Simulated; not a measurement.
Consider Ta₂C.

Input

```
crystal:
  lattice:
    - [-3.0953007044, 0.0, 0.0]
    - [0.0, 0.0, -4.9210802796]
    - [0.0, -5.3612180848, 0.0]
  atoms:
    - { symbol: Ta, position: [0.5, 0.7471839229, 0.1778580172] }
    - { symbol: Ta, position: [0.0, 0.7471839229, 0.6778580172] }
    - { symbol: Ta, position: [0.0, 0.2528160771, 0.3221419828] }
    - { symbol: Ta, position: [0.5, 0.2528160771, 0.8221419828] }
    - { symbol: C, position: [0.0, 0.0, 0.0] }
    - { symbol: C, position: [0.5, 0.0, 0.5] }
basis:
  ecutwfc: 420
kpoints:
  mp_grid: { grid: [16, 10, 10] }
hamiltonian:
  xc: pbesol
scf:
  occupations: { method: gaussian, width: 0.15 }
output:
  forces: true
  stress: true
  eigenvalues: true
  write_density: true
  write_potential: true
  elf: true
  volumetric_format: npy
```

Launched as:

```sh
dft run input.yaml --threads 2 --pin off --max-ram 5120MiB --backend cpu --events-out ev --progress --plain --runs-dir out
```

Below, planes, directions and counts refer to the conventional cell (a = 5.36 Å, b = 3.10 Å, c = 4.92 Å, α = 90.00°, β = 90.00°, γ = 90.00°).

Space group C2/m; not relaxed (largest force 0.7 eV/Å).

The calculation used DFT PBEsol, scalar-relativistic, plane waves, PAW.

**Predict the valence pseudo-density and electron localisation function between the atoms.**

Ta–C (2.13 Å): ρ at the midpoint is about 0.72 e/Å³; the ELF peaks at about 0.75 in the valence shell of C, 0.7 Å from its nucleus, and is about 0.25 at the midpoint.
Ta–Ta (3.09 Å): the density is about 0.24 e/Å³ at the midpoint; the ELF is about 0.35 at the midpoint.
Ta–Ta (3.14 Å): ρ at the midpoint is about 0.25 e/Å³; the ELF is about 0.25 at the midpoint (no shared electron pair shows on this line).
The ELF has a maximum of about 0.75 in the space between the atoms, 1.8 Å from four Ta atoms, on no atom or two-centre bond.

**Does the calculation give a band gap?**

It has no gap at the Fermi level in this calculation.

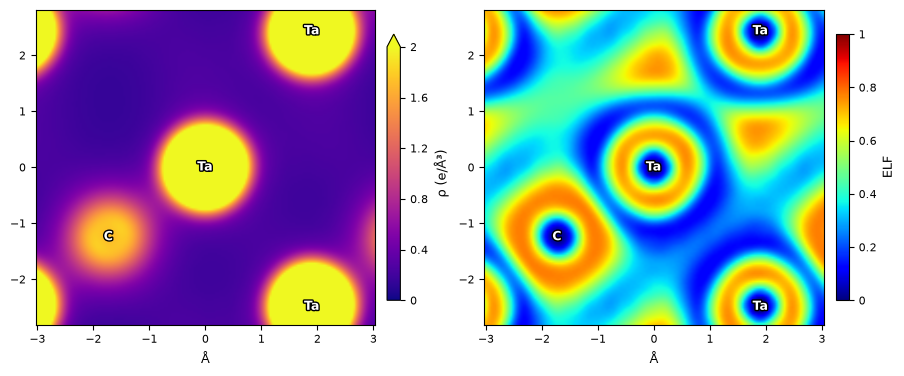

Computed valence pseudo-density and electron localisation function on the (010) plane of the conventional cell, in this order. 

In a PAW calculation such maps are meaningful between the atoms, not at the nuclei.

Time and hardware: the PBEsol single point behind this (6 atoms in its input) took 11 s of wall time on 2 threads of AMD EPYC 9R45 (Zen 5), with a peak memory of 1.1 GiB. The host was shared with other jobs. The program was a development build.
